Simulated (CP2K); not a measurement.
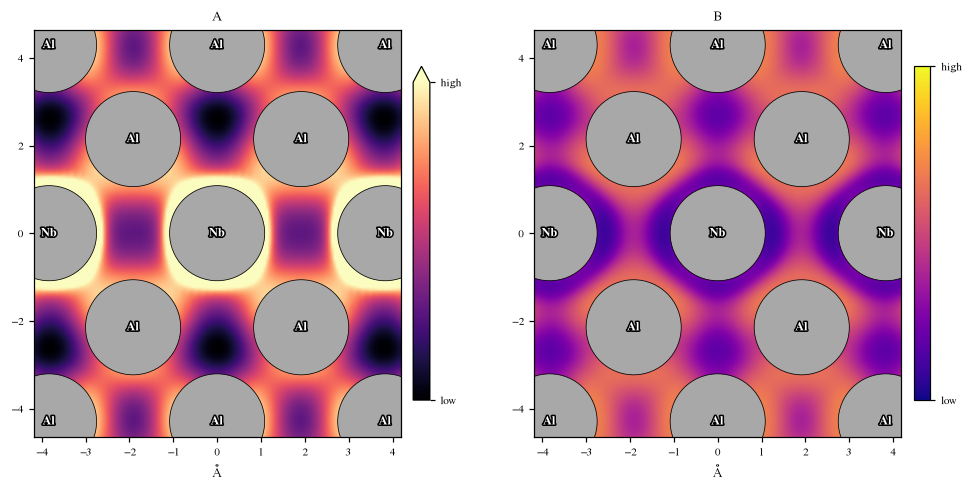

NbAl3: 2 fields on the (100) plane of the conventional cell, with unlabelled colour scales. Grey discs cover the atomic cores.

Space group I4/mmm; a structure from a database of computed crystals, not necessarily the ambient phase; computed pressure about 2 GPa in this cell.

Computed with CP2K, Kohn-Sham DFT of a periodic cell, PBE, GTH-PBE with UZH-TZVP basis.

The panels show electron localisation function and valence pseudo-density in some order. Assign them.

Answer. Panel A: valence pseudo-density. Panel B: electron localisation function. From the grid: Al–Al (2.88 Å): ρ is about 0.2 e/Å³ halfway; the ELF is about 0.60 at the midpoint. Nb–Al (2.88 Å): ρ is about 0.25 e/Å³ halfway; the ELF is about 0.35 at the midpoint.

A run of the PBE single point behind this (4 atoms in its input) took 3.8 min of wall time on 2 MPI ranks of Intel Xeon Platinum 8375C (Ice Lake). Command: `OMP_NUM_THREADS=1 mpirun -n 2 cp2k.psmp -i nbal3_scf.inp -o nbal3_scf.out`. The host was shared with other jobs.
